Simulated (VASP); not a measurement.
```xyz
40
Lattice="11.4713 0.0000 0.0000 0.0000 11.4713 0.0000 0.0000 0.0000 11.4713" Properties=species:S:1:pos:R:3 pbc="T T T"
Na    5.7356    0.0000    0.0000
Na    0.0000    5.7356    0.0000
Na    0.0000    0.0000    5.7356
Na    5.7356    5.7356    5.7356
Br    2.8059    0.0000    0.0000
Br    8.5415    5.7356    0.0000
Br    8.5415    0.0000    5.7356
Br    2.8059    5.7356    5.7356
Br    0.0000    2.8059    0.0000
Br    5.7356    8.5415    0.0000
Br    5.7356    2.8059    5.7356
Br    0.0000    8.5415    5.7356
Br    8.6654    0.0000    0.0000
Br    2.9298    5.7356    0.0000
Br    2.9298    0.0000    5.7356
Br    8.6654    5.7356    5.7356
Br    5.7356    2.9298    0.0000
Br    0.0000    8.6654    0.0000
Br    0.0000    2.9298    5.7356
Br    5.7356    8.6654    5.7356
Br    0.0000    0.0000    2.8059
Br    5.7356    5.7356    2.8059
Br    5.7356    0.0000    8.5415
Br    0.0000    5.7356    8.5415
Br    5.7356    0.0000    2.9298
Br    0.0000    5.7356    2.9298
Br    0.0000    0.0000    8.6654
Br    5.7356    5.7356    8.6654
Y     0.0000    0.0000    0.0000
Y     5.7356    5.7356    0.0000
Y     5.7356    0.0000    5.7356
Y     0.0000    5.7356    5.7356
Cs    2.8678    2.8678    2.8678
Cs    8.6035    8.6035    2.8678
Cs    8.6035    2.8678    8.6035
Cs    2.8678    8.6035    8.6035
Cs    8.6035    2.8678    2.8678
Cs    2.8678    8.6035    2.8678
Cs    2.8678    2.8678    8.6035
Cs    8.6035    8.6035    8.6035
```

Space group Fm-3m.

Level of theory: VASP 6.6.1, Kohn-Sham DFT of a periodic cell, PBE, VASP PAW PBE potentials, recommended.

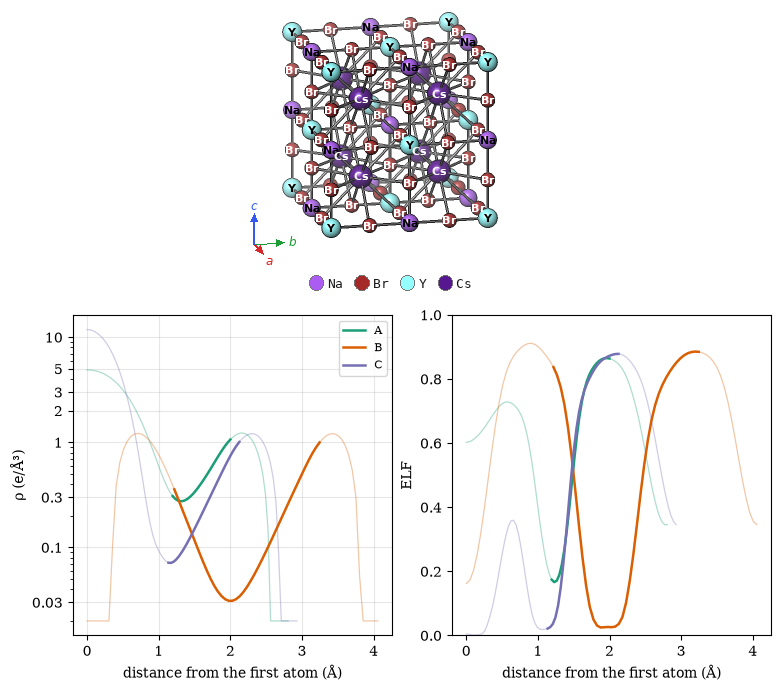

Cs₂NaYBr₆. Valence electron density and ELF along straight lines between neighbouring atoms. Thin, pale parts lie inside the atomic spheres. The structure is drawn too.

Core electrons are frozen (PAW), and the valence fields are smoothed inside the atomic spheres.

Question: Which curve belongs to which contact (Cs–Br, Na–Br and Y–Br)? The first atom named is at distance zero.

Answer: Curve A: Y–Br (2.81 Å): ρ at the midpoint is about 0.29 e/Å³; the ELF is about 0.35 at the midpoint: a largely ionic contact. Curve B: Cs–Br (4.06 Å): ρ is about 0.03 e/Å³ halfway; the ELF is about 0 at the midpoint; an ionic contact with no shared pair. Curve C: Na–Br (2.93 Å): the density is about 0.13 e/Å³ at the midpoint, with its minimum of 0.07 e/Å³ about 1.2 Å from Na; the ELF is about 0.50 at the midpoint; a closed-shell, largely ionic contact.

Cost: the PBE single point behind this (10 atoms in its input) took 3.3 min on one MPI rank of Intel Xeon 6975P-C (Granite Rapids). The command was `mpirun -np 1 vasp_std > vasp.out`. The host was shared with other jobs, which can slow a run.
